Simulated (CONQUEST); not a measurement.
## Energy of Ge along an even scaling of the cell

System: Ge (P6₃/mmc, 8 atoms in the cell).
Method: Kohn-Sham DFT of a periodic cell, PBE, PseudoDojo NC PBE, no spin polarisation (CONQUEST 1.3).

The 7 runs differ only in the geometry, by an even scaling of the cell at fixed fractional positions. The structure derives from a Materials Project entry.

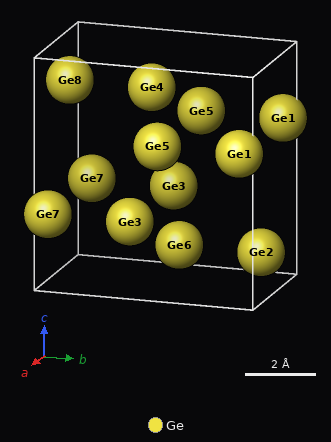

Figure 1. The structure of run 4 (spheres-only view of the cell of the calculation, seen slightly off an axis; atoms are numbered from 1 in the order of the input).

### Input of run 4
```
IO.Title Ge
IO.Coordinates coords.dat
IO.FractionalAtomicCoords T
IO.Iprint 2
IO.Iprint_init 1
General.NumberOfSpecies 1
General.PseudopotentialType hamann
AtomMove.TypeOfRun static
AtomMove.FullStress T
Grid.PointsAlongX 40
Grid.PointsAlongY 64
Grid.PointsAlongZ 72
DM.SolutionMethod diagon
Diag.MPMesh T
Diag.GammaCentred T
Diag.MPMeshX 5
Diag.MPMeshY 3
Diag.MPMeshZ 3
Diag.kT 0.00183747
minE.SCTolerance 1e-6
SC.MaxIters 100
IO.AtomChargeOutput T
%block ChemicalSpeciesLabel
1 72.610 Ge
%endblock
```

Command:
```bash
Conquest
```

Lattice vectors (Å) and fractional positions of run 4:
```
   3.997586    0.000000    0.000000
   0.000000    6.599378    0.000000
   0.000000    0.000000    6.924022
Ge  0.000000  0.937099  0.666667
Ge  0.500000  0.937099  0.166667
Ge  0.000000  0.437099  0.333333
Ge  0.500000  0.437099  0.833333
Ge  0.000000  0.562901  0.666667
Ge  0.500000  0.562901  0.166667
Ge  0.000000  0.062901  0.333333
Ge  0.500000  0.062901  0.833333
```

Run 6 has the same physical settings and fractional positions; its lattice vectors (Å) are:
```
   4.050192    0.000000    0.000000
   0.000000    6.686222    0.000000
   0.000000    0.000000    7.015138
```

### Results, with one run withheld

```tsv
run	volume per atom (Å³)	free energy per atom, from the lowest run given (meV)	pressure (GPa)	gap on the mesh (eV)
1	21.463	63.46	8.83	0.00
2	21.920	41.21	6.79	0.00
3	22.377	24.67	4.93	0.00
4	22.833	12.60	3.62	0.10
5	23.290	4.41	2.14	0.22
6	23.747	?	?	?
7	24.203	0.00	−0.54	0.21
```

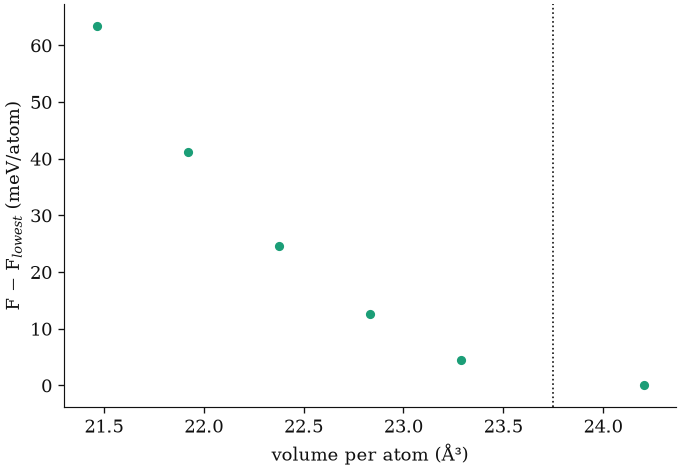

Figure 2. Free energy per atom of the runs given; the dotted line marks run 6.

Estimate the energy of run 6 from the others.

A cubic polynomial in V^(−2/3) (the Birch–Murnaghan form), fitted to the 6 runs given, misses them by at most 0.18 meV per atom. With x = V^(−2/3) − 0.12491 Å⁻², it reads F = 16.736 + 6943.5 x + 7.1278e+05 x² + 3.0347e+05 x³ (meV per atom). At run 6 it gives 0.52 meV per atom, and the run itself gives 0.21. The slope of the fit gives a pressure −dF/dV of 0.78 GPa there, and the run prints 0.85 GPa. The two needn't agree exactly: the fit is approximate, and the printed stress carries an error of its own. The fit has its minimum at 24.049 Å³ per atom, where V d²F/dV² gives 60.4 GPa. Cell shape and fractional positions are held, so this is the stiffness under even scaling; the relaxed bulk modulus wasn't computed. The gap on the mesh lies between 0.00 eV (run 1) and 0.22 eV (run 5); run 6 has 0.21 eV. These are gaps of this functional on this mesh, which can miss the band edges; they aren't the measured gap.

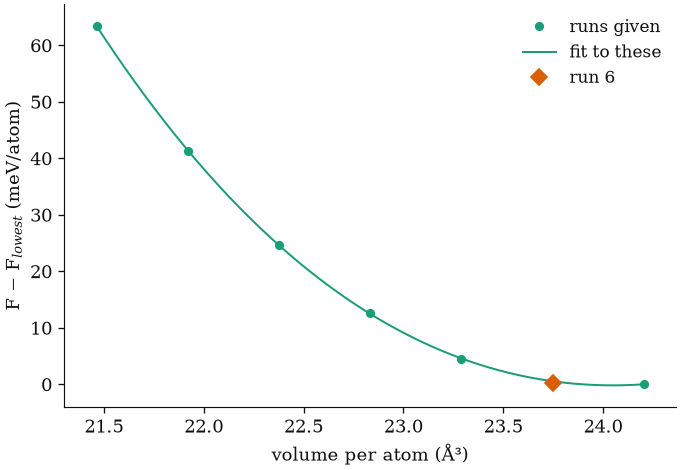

Figure 3. The fit and the withheld run.

### Some lines of the output (run 6)
```
[...]
      Using Fermi-Dirac smearing
          Free Energy (E-TS)               :      -714.470215497337563 Ha
          DFT Total Energy                 :      -714.450411047726334 Ha
          Free Energy (E-TS)               :      -714.456981824594777 Ha
          DFT Total Energy                 :      -714.453875925249804 Ha
          Free Energy (E-TS)               :      -714.454537541172840 Ha
          DFT Total Energy                 :      -714.454402190932683 Ha
          Free Energy (E-TS)               :      -714.454524841348416 Ha
          DFT Total Energy                 :      -714.454409626017195 Ha
          Free Energy (E-TS)               :      -714.454524349981853 Ha
          DFT Total Energy                 :      -714.454409742510279 Ha
      | Free Energy as E-TS      =      -714.454524349981853 Ha
      |* DFT total energy        =      -714.454409742510279 Ha
    force: Average pressure:      0.84659733 GPa
```

Notes: With a small basis of atomic orbitals these values can differ much from converged plane-wave results.

Cost: 7 timed runs behind this (PBE equation of state) took 29 to 35 s of wall time each (median 32 s), on one thread of AMD EPYC 9R45 (Zen 5). The hosts were shared with other jobs.
